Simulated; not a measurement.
```cif
data_structure
_symmetry_space_group_name_H-M 'P 1'
_symmetry_Int_Tables_number 1
_cell_length_a 4.7464
_cell_length_b 8.1634
_cell_length_c 8.5354
_cell_angle_alpha 90.000
_cell_angle_beta 90.000
_cell_angle_gamma 90.000
_cell_volume 330.72
loop_
_atom_site_label
_atom_site_type_symbol
_atom_site_fract_x
_atom_site_fract_y
_atom_site_fract_z
_atom_site_occupancy
Ti1 Ti 0.75000 0.25000 0.25000 1
Ti2 Ti 0.25000 0.75000 0.25000 1
Ti3 Ti 0.25000 0.25000 0.75000 1
Ti4 Ti 0.75000 0.75000 0.75000 1
Ti5 Ti 0.50000 0.00000 0.00000 1
Ti6 Ti 0.00000 0.50000 0.00000 1
Ti7 Ti 0.00000 0.00000 0.50000 1
Ti8 Ti 0.50000 0.50000 0.50000 1
Si1 Si 0.25000 0.41251 0.25000 1
Si2 Si 0.75000 0.91251 0.25000 1
Si3 Si 0.75000 0.41251 0.75000 1
Si4 Si 0.25000 0.91251 0.75000 1
Si5 Si 0.25000 0.08749 0.25000 1
Si6 Si 0.75000 0.58749 0.25000 1
Si7 Si 0.75000 0.08749 0.75000 1
Si8 Si 0.25000 0.58749 0.75000 1
Si9 Si 0.00000 0.16251 0.00000 1
Si10 Si 0.50000 0.66251 0.00000 1
Si11 Si 0.50000 0.16251 0.50000 1
Si12 Si 0.00000 0.66251 0.50000 1
Si13 Si 0.50000 0.33749 0.00000 1
Si14 Si 0.00000 0.83749 0.00000 1
Si15 Si 0.00000 0.33749 0.50000 1
Si16 Si 0.50000 0.83749 0.50000 1
```

Space group Fddd; a cell that goes back to a database of computed crystals (as listed there, or changed since), not necessarily the ambient phase.

Theory: Kohn-Sham DFT of a periodic cell, PBEsol, built-in PAW.

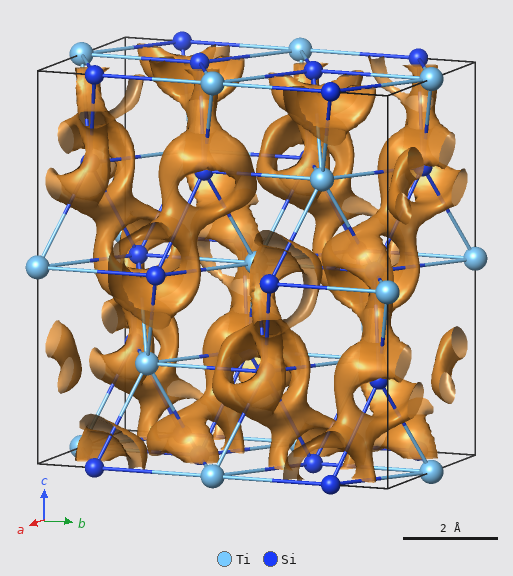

TiSi$_{2}$. Isosurface of the ELF at 0.7 (orange), seen slightly off an axis. Core shells and regions of very low density are left out. Sticks mark near contacts.

In a PAW calculation such maps are meaningful between the atoms, not at the nuclei.

Question: Identify the bonds, lone pairs and shells in this picture.

Answer: At this value the surface marks out channels that run through the cell in one direction, counted in one cell of 24 atoms. Any copies at cell faces, edges or corners count once.

Values along some short contacts:
Si–Si (2.52 Å): the ELF peaks at about 0.80 between the atoms. Ti–Si (2.54 Å): the ELF peaks at about 0.75 in the valence shell of Si, 0.9 Å from its nucleus, and is about 0.40 at the midpoint.

Question: Metal or insulator at this level of theory?

Answer: It is metallic or semimetallic at this level of theory: no gap opens.

The PBEsol cell relaxation behind this (6 atoms in its input) took 10 s of wall time on 2 threads of Arm Neoverse V2, with a peak memory of 0.4 GiB. The command was `dft run input.yaml --threads 2 --pin off --max-ram 5632MiB --backend cpu --events-out ev --progress --plain --runs-dir out`. The host was shared, so the time is rough. The program was a development build.
